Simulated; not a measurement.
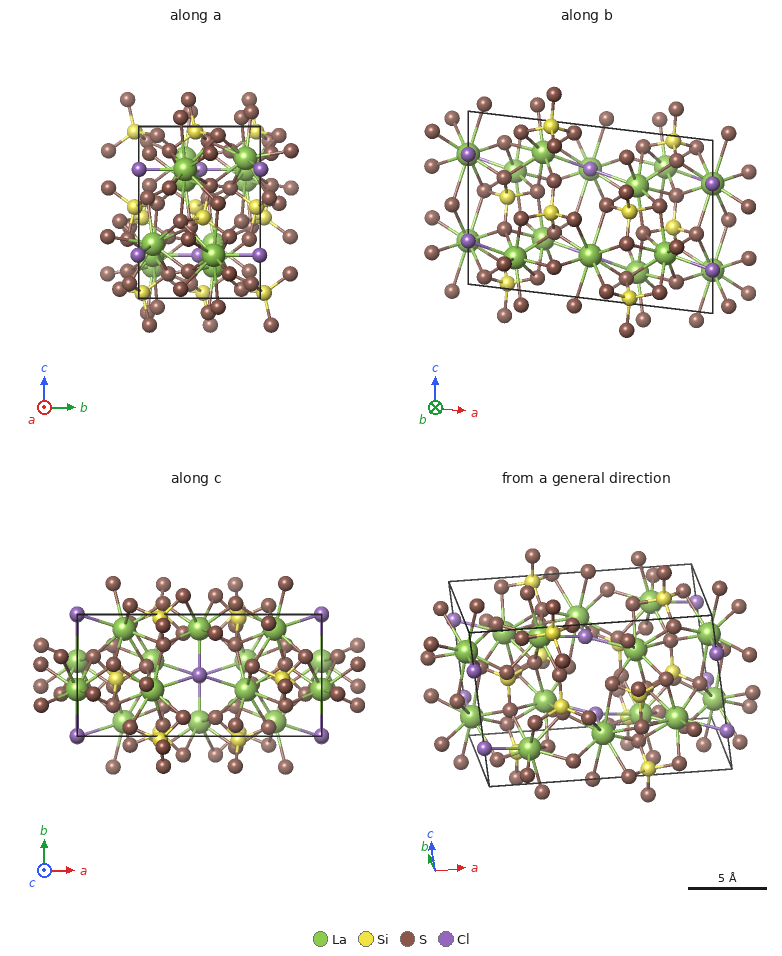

Figure: ball-and-stick view along the a axis, along the b axis, along the c axis and from a general direction. The conventional unit cell is drawn as a box. Some atoms of the next cells are drawn as well.

The cell is given by a = 15.78 Å, b = 7.80 Å, c = 11.09 Å, α = 90.00°, β = 96.84°, γ = 90.00°.

Sticks mark Cl–La up to 4.02 Å, La–S up to 3.69 Å, S–Si up to 2.51 Å (cut-off distances).

The composition is La₃Si₂S₈Cl.

### State the lattice type.

Base-centred monoclinic.

### What lies around La?

Eight S and one Cl (about 2.9 to 3.4 Å to S, 3.0 to 3.3 Å to Cl).

### What are the neighbours of Si?

Each Si has four S in a tetrahedral arrangement at about 2.1 Å.

### Is the bonded network molecular, chain-like, layered or three-dimensional?

The bonds build a three-dimensional framework.

The initial geometry was a structure listed in the Materials Project. Earlier steps of the study may have refined or changed the cell and positions. It was run through an electronic-structure code as a DFT input.

Timing: the run behind this (28 atoms in its input) needed 12 min (wall time) on one thread (processor not recorded). Launch command: `dft run input.yaml --threads 1 --pin off --max-ram 3072MiB --backend cpu --events-out ev --progress --plain --runs-dir out`. The program was a development build.
